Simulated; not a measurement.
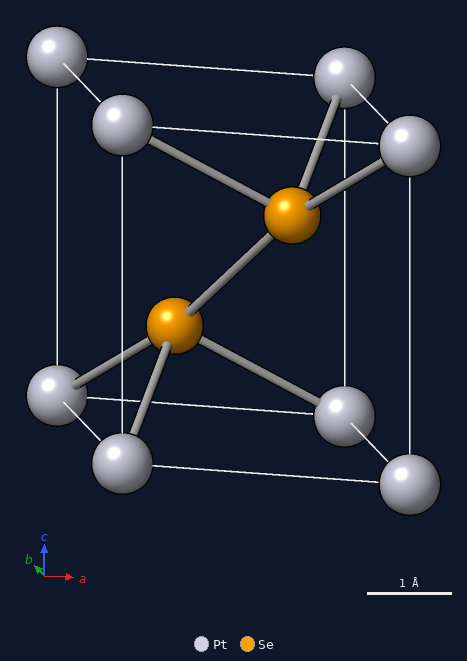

Phonons of crystalline PtSe2 relaxed at 30 GPa, space group P-3m1 (No. 164), at the zone centre. A ball-and-stick model of the cell of the calculation, seen slightly off an axis.

These are results of DFT LDA, scalar-relativistic, plane waves, PAW, not measurements.

The input:
```yaml
crystal:
  lattice:
    - [3.6076287901, 0.0, 0.0]
    - [-1.8038143951, 3.1242981797, 0.0]
    - [0.0, 0.0, 4.1666011332]
  atoms:
    - { symbol: Pt, position: [0.0, 0.0, 0.0] }
    - { symbol: Se, position: [0.3333333333, 0.6666666667, 0.2933141437] }
    - { symbol: Se, position: [0.6666666667, 0.3333333333, 0.7066858563] }
basis:
  ecutwfc: 420
kpoints:
  mp_grid: { grid: [12, 12, 8] }
hamiltonian:
  xc: lda
scf:
  occupations: { method: fermi_dirac, width: 0.15 }
output:
  eigenvalues: true
phonons:
  method: dfpt
  eigenvectors: true
```

Run as
```bash
dft run input.yaml --threads 1 --pin off --max-ram 3072MiB --backend cpu --events-out ev --progress --plain --runs-dir out
```

The frequencies depend somewhat on the k-mesh and the smearing.

List the optical modes.

Answer. The calculation's cell holds 3 atoms, so there are 6 optical modes, in 4 levels. The optical modes span E_g + A₂u + E_u + A₁g. No level is unstable.

| level | symmetry | frequency (cm⁻¹) | activity |
| --- | --- | --- | --- |
| 1 | E_g | 199 | Raman-active |
| 2 | A₂u | 251 | infrared-active |
| 3 | E_u | 268 | infrared-active |
| 4 | A₁g | 278 | Raman-active |

In this calculation the crystal has no gap, so free carriers would screen its infrared response.

The modes drawn as arrows (one member of each degenerate set):

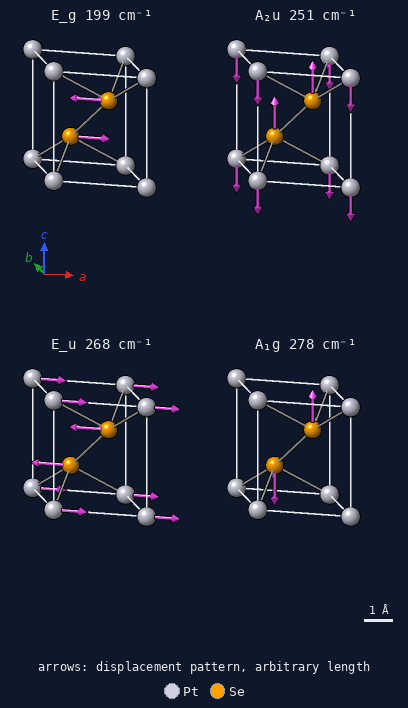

The LDA phonon run behind this took 3.4 min on one thread of Intel Xeon Platinum 8259CL (Skylake/Cascade Lake), with a peak memory of 1.6 GiB. The host was shared with other jobs. The program was a development build.
